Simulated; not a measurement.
# Run report: WTe2, single-point calculation (part 1 of 3)

The run: single-point calculation of WTe2 (slab, 18 atoms in the cell). Method and program: DFT PBE+D3(BJ), spin-orbit coupling, plane waves, PAW.

The structure derives from an entry of the Crystallography Open Database. Figures and captions count atoms from 1; the log counts them from 0 in places.

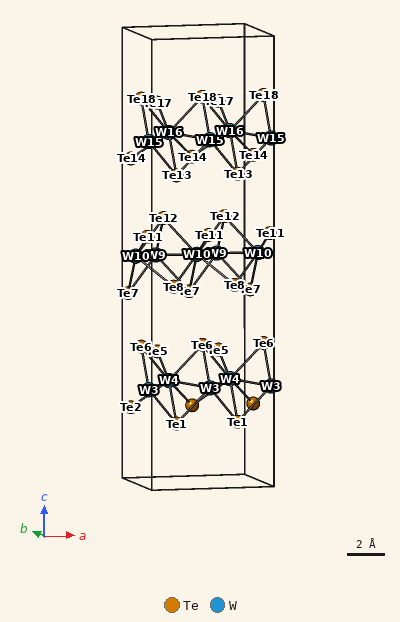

Fig. 1: The structure (ball-and-stick view of the 2 × 1 repeat of the cell, with the vacuum cut short, seen slightly off an axis; atoms are numbered from 1 in the order of the input).

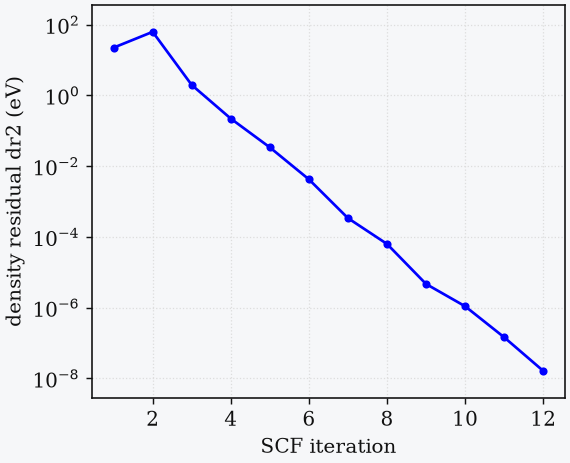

Fig. 2: Convergence of the self-consistent field: density residual dr2 against the SCF iteration. The residual comes down, with one marked jump up, by a factor of about 3, at step 2.

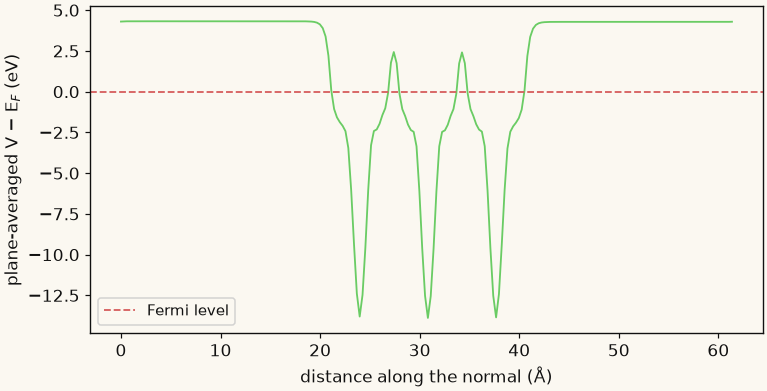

Fig. 3: Plane average of the electrostatic potential energy of an electron across the cell, from the Fermi level. The vacuum level lies 4.28 eV above the Fermi level on the upper side and 4.32 eV on the lower.

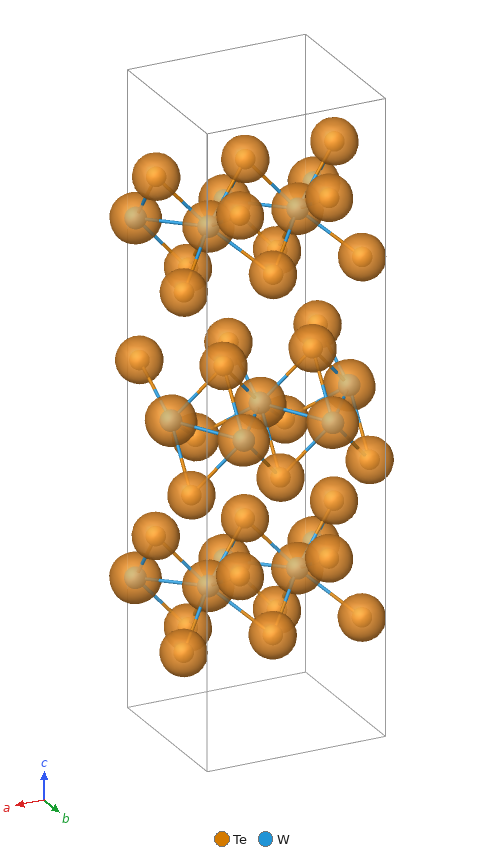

Fig. 4: Isosurface of the valence electron density at 1 e/Å³ (orange), seen at an oblique angle. Sticks mark near contacts. At this value the density breaks into separate islands; it holds about 65 % of the electrons treated as valence (semicore included). It is pinched off along the Te–W (2.71 Å), W–W (2.83 Å) and Te–W (2.81 Å) contacts. On the grid the lowest density along these lines, outside the cores, is 0.46 e/Å³ (Te–W, 2.71 Å), 0.42 e/Å³ (W–W, 2.83 Å) and 0.4 e/Å³ (Te–W, 2.81 Å). The fields are those of the smooth PAW valence density.

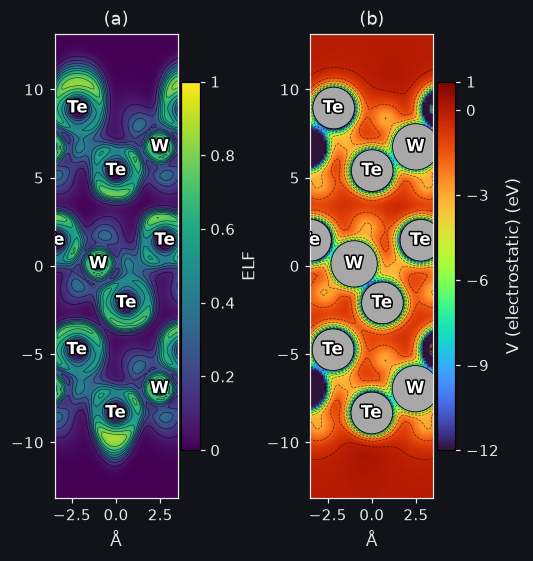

Fig. 5: (a) ELF; (b) electrostatic potential (local pseudopotential plus Hartree) felt by an electron on the (100) plane of the calculation cell, a cut from vacuum to vacuum. Grey discs, where drawn, cover atomic cores. Atoms in the plane: Te and W. Te–W (2.73 Å): the ELF is about 0.45 at the midpoint. Te–W (2.83 Å): the ELF peaks at about 0.75 between the atoms, which marks localised, shared-pair bonding. The strong features right at W lie inside the PAW spheres (semicore, d or f shells) and say nothing about bonding.

The input and output of the run follow.

### Input file
```yaml
crystal:
  lattice:
    - [3.4723513129, 0.0, 0.0]
    - [0.0, 6.2603610903, 0.0]
    - [0.0, 0.0, 61.6550301194]
  atoms:
    - { symbol: Te, position: [0.5, 0.1991921674, 0.3548713406] }
    - { symbol: Te, position: [0.0, 0.7052970615, 0.3647989006] }
    - { symbol: W, position: [0.0, 0.0997780527, 0.3870992229] }
    - { symbol: W, position: [0.5, 0.4561401324, 0.3906373138] }
    - { symbol: Te, position: [0.5, 0.8506180926, 0.4123597952] }
    - { symbol: Te, position: [0.0, 0.354467474, 0.4229036396] }
    - { symbol: Te, position: [0.0, 0.8015384718, 0.4659461939] }
    - { symbol: Te, position: [0.5, 0.2958289792, 0.4764539599] }
    - { symbol: W, position: [0.5, 0.9006795598, 0.4982104462] }
    - { symbol: W, position: [0.0, 0.5450613793, 0.5018147695] }
    - { symbol: Te, position: [0.0, 0.1497037913, 0.5235300656] }
    - { symbol: Te, position: [0.5, 0.646680544, 0.5340762486] }
    - { symbol: Te, position: [0.5, 0.2007868268, 0.5770905072] }
    - { symbol: Te, position: [0.0, 0.7087602058, 0.5875625185] }
    - { symbol: W, position: [0.0, 0.1024357075, 0.6094036624] }
    - { symbol: W, position: [0.5, 0.4587440981, 0.6128007625] }
    - { symbol: Te, position: [0.5, 0.8525062825, 0.6351724686] }
    - { symbol: Te, position: [0.0, 0.3599193465, 0.6450762088] }
  periodic: [true, true, false]
basis:
  ecutwfc: 420
kpoints:
  mp_grid: { grid: [10, 6, 1] }
  band_path:
    path:
      - [0.0, 0.0, 0.0]
      - [0.05, 0.0, 0.0]
      - [0.1, 0.0, 0.0]
      - [0.15, 0.0, 0.0]
      - [0.2, 0.0, 0.0]
      - [0.25, 0.0, 0.0]
      - [0.3, 0.0, 0.0]
      - [0.35, 0.0, 0.0]
      - [0.4, 0.0, 0.0]
      - [0.45, 0.0, 0.0]
      - [0.5, 0.0, 0.0]
      - [0.5, 0.05, 0.0]
      - [0.5, 0.1, 0.0]
      - [0.5, 0.15, 0.0]
      - [0.5, 0.2, 0.0]
      - [0.5, 0.25, 0.0]
      - [0.5, 0.3, 0.0]
      - [0.5, 0.35, 0.0]
      - [0.5, 0.4, 0.0]
      - [0.5, 0.45, 0.0]
      - [0.5, 0.5, 0.0]
      - [0.45, 0.5, 0.0]
      - [0.4, 0.5, 0.0]
      - [0.35, 0.5, 0.0]
      - [0.3, 0.5, 0.0]
      - [0.25, 0.5, 0.0]
      - [0.2, 0.5, 0.0]
      - [0.15, 0.5, 0.0]
      - [0.1, 0.5, 0.0]
      - [0.05, 0.5, 0.0]
      - [0.0, 0.5, 0.0]
      - [0.0, 0.45, 0.0]
      - [0.0, 0.4, 0.0]
      - [0.0, 0.35, 0.0]
      - [0.0, 0.3, 0.0]
      - [0.0, 0.25, 0.0]
      - [0.0, 0.2, 0.0]
      - [0.0, 0.15, 0.0]
      - [0.0, 0.1, 0.0]
      - [0.0, 0.05, 0.0]
      - [0.2, 0.0, 0.0]
    npoints: 1
hamiltonian:
  xc: pbe
  dispersion: d3bj
scf:
  occupations: { method: gaussian, width: 0.1 }
  n_extra_bands: 12
output:
  eigenvalues: true
  write_density: true
  write_potential: true
  elf: true
  volumetric_format: npy
magnetization:
  noncollinear: true
  spin_orbit: true
```

Launch command:
```bash
dft run input.yaml --threads 8 --pin off --max-ram 22528MiB --backend cpu --events-out ev --progress --plain --runs-dir out
```

### Log
```
scf.n_extra_bands = 12 over 276 filled bands (N_el = 276.0): the run solves 288 bands
Engine: dft, x86_64-unknown-linux-gnu
Pseudopotentials: kind: paw_fr
Pseudopotential: Te, paw_fr, valence charge 16, recommended cutoff 420 eV (normal), Te.paw#standard-fr
Pseudopotential: W, paw_fr, valence charge 14, recommended cutoff 420 eV (normal), W.paw#standard-fr
Functional definition: PBE
  parameter kappa = 0.804
  parameter beta = 0.06672455060314922
  exchange = pbe_x(kappa = kappa, mu = beta*pi^2/3)
  correlation = pbe_c(beta = beta)
non-collinear run that drives no moment, with spin-orbit: no starting moment large enough to seed its density (crystal.atoms[].spin), no starting occupations that ask for one, no magnetisation constraint and no magnetic field, so the semilocal B_xc is pinned to zero
Crystal: 18 atoms, lattice volume = 1340.268 Å³
Basis set: ecut = 420 eV, 26181 PW (Γ)
Bands: 288, of which v1, the nominal top of the filled ones, is band 276 counted from 1 (275 counted from 0)
Symmetry: 2 space group operations + 2 with time reversal
Magnetic group: BNS 6.19 (UNI 26), of the structure as read, at distance tolerance 1.1e-4 Å
k-points: 24 of 60 (time reversal used)
Projection manifold: j_resolved (fully-relativistic pseudo-atomic orbitals)
Non-local potential: Te, projectors of the file, l = 0: 2, l = 1: 4, l = 2: 4, l = 3: 4
Non-local potential: W, projectors of the file, l = 0: 3, l = 1: 4, l = 2: 4, l = 3: 2
PAW form: soft (Blöchl's): semilocal exchange-correlation on the pseudo side does not see the compensation charge
PAW one-centre angular grid: Te, 590 points (default); XC on 64 Gauss nodes
PAW one-centre angular grid: W, 590 points (default); XC on 64 Gauss nodes
Initial density: superposition of atomic densities (neutral atoms: chi_scale 0, normalization atom)
Initial wavefunctions: pseudopotential atomic-orbital guess
Functional: x = pbe(κ = 0.804, μ = 0.2195149727645171), c = pbe(β = 0.06672455060314922)
```

The run behind this (18 atoms in its input) needed 21 min (wall time) on 8 threads of Intel Xeon Platinum 8559C (Emerald Rapids), with a peak memory of 20 GiB. The host was shared with other jobs. The program was a development build.
